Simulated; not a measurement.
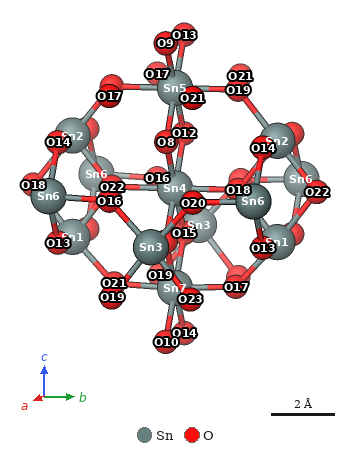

Starting structure of a defect cell of composition Sn7O16 (cell charge −4). A ball-and-stick model of the atoms within 5.0 Å of the atom that moves most (axes of the larger cell on standard axes (2 times the calculation's cell)), seen slightly off an axis.

Level of theory: DFT PBEsol, scalar-relativistic, plane waves, PAW.

Input file:
```yaml
crystal:
  lattice:
    - [-4.7684401835, 4.7684401835, 0.0]
    - [-4.7684401835, -4.7684401835, 0.0]
    - [4.7684401835, 0.0, 6.42479141]
  atoms:
    - { symbol: Sn, position: [0.87115591, 0.3712968773, 0.7426751391] }
    - { symbol: Sn, position: [0.1254123393, 0.625547244, 0.2511978718] }
    - { symbol: Sn, position: [0.3796501322, 0.8797974506, 0.7597289442] }
    - { symbol: Sn, position: [-0.0005291401, 0.9996566932, -0.000591052] }
    - { symbol: Sn, position: [0.2513008031, 0.2514415569, 0.5029958412] }
    - { symbol: Sn, position: [0.5012893397, 0.5014114951, 0.0029672291] }
    - { symbol: Sn, position: [0.7495548765, 0.749649999, 0.4994593508] }
    - { symbol: O, position: [0.9426386891, 0.1259715718, 0.253126012], spin: 0.333 }
    - { symbol: O, position: [0.1791542069, 0.3736020813, 0.7484264968] }
    - { symbol: O, position: [0.4301832089, 0.6248856279, 0.2512115036] }
    - { symbol: O, position: [0.6818999935, 0.876355197, 0.753979052] }
    - { symbol: O, position: [0.310813112, 0.127000926, 0.2543731418], spin: 0.333 }
    - { symbol: O, position: [0.5688909555, 0.3747164744, 0.7484059429] }
    - { symbol: O, position: [0.8206436736, 0.6261921797, 0.2512000733] }
    - { symbol: O, position: [0.071674295, 0.877485163, 0.754012353] }
    - { symbol: O, position: [0.4953977719, 0.1974274941, -0.0115689937], spin: 0.333 }
    - { symbol: O, position: [0.7576832853, 0.460344539, 0.5134551329], spin: 0.333 }
    - { symbol: O, position: [-0.0001262255, 0.6917517107, -0.0004093102] }
    - { symbol: O, position: [0.2514810645, 0.9433617934, 0.502818971] }
    - { symbol: O, position: [0.4930036309, 0.7908760407, -0.0103310917], spin: 0.333 }
    - { symbol: O, position: [0.75506858, 0.0544637334, 0.5145667458], spin: 0.333 }
    - { symbol: O, position: [-0.0006873261, 0.3077355459, -0.0004153553] }
    - { symbol: O, position: [0.2509080023, 0.5593444638, 0.5028165947] }
  host:
    lattice:
      - [4.7684401835, 0.0, 0.0]
      - [0.0, 4.7684401835, 0.0]
      - [0.0, 0.0, 3.212395705]
    atoms:
      - { symbol: Sn, position: [0.5, 0.5, 0.5] }
      - { symbol: Sn, position: [0.0, 0.0, 0.0] }
      - { symbol: O, position: [0.1937455604, 0.8062544396, 0.5] }
      - { symbol: O, position: [0.8062544396, 0.1937455604, 0.5] }
      - { symbol: O, position: [0.3062544396, 0.3062544396, 0.0] }
      - { symbol: O, position: [0.6937455604, 0.6937455604, 0.0] }
total_charge: -4
basis:
  ecutwfc: 420
  xc_grid: 2
kpoints:
  mp_grid: { grid: [3, 3, 3], shift: [0.0, 0.0, 0.0] }
hamiltonian:
  xc: pbesol
scf:
  occupations: { method: gaussian, width: 0.02 }
  lower_state_search: "off"
output:
  forces: true
  stress: false
  eigenvalues: true
  populations: true
  charged_corrections:
    defect_position: [0.625, 0.125, 0.25]
    epsilon: [[13.4816, 0.0, 0.0], [0.0, 13.4816, 0.0], [0.0, 0.0, 10.4263]]
magnetization:
  spin_polarized: true
relax:
  adjacent_minimum: "off"
  f_tol: 0.03
  max_steps: 40
```

Command:
```bash
dft run input.yaml --threads 8 --pin off --max-ram 16384MiB --backend cpu --events-out ev --progress --plain --runs-dir out
```

Q: What does the optimiser find from here?

A: Over 3 accepted moves (4 points after the start) the energy falls by 0.714 eV per cell of the calculation. Largest force component: 3.1 eV/Å at the start, 0.026 eV/Å at the end. 1 step only repeated the SCF at the same geometry. Sn4 moves most: 0.11 Å along +c. Largest moves by element: Sn 0.11 Å, O 0.09 Å. The lattice vectors keep their values. Some distances before and after: Sn4–Sn5 3.235 → 3.013 Å, Sn7–O21 2.007 → 1.953 Å, Sn6–O16 2.003 → 1.953 Å, Sn3–O20 2.018 → 1.969 Å. Bond angles that change, for instance: O8–Sn4–O12 74.4° → 82.6°, Sn4–O8–Sn5 105.1° → 97.4°, O8–Sn5–O12 75.5° → 82.6°. The program noted that the starting moments weren't kept.

After the run, drawn alike:

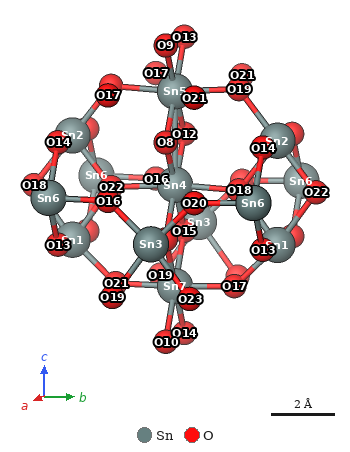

Limits of the set-up: the periodic images lie only 6.7 Å apart, so the values are limited by the cell's size; the cell is charged, on a uniform background, and energies carry no finite-size correction.

The PBEsol relaxation behind this (23 atoms in its input) took 2.3 min of wall time on 8 threads of Arm Neoverse V1, with a peak memory of 2 GiB. The machine was shared with other jobs. The program was a development build.
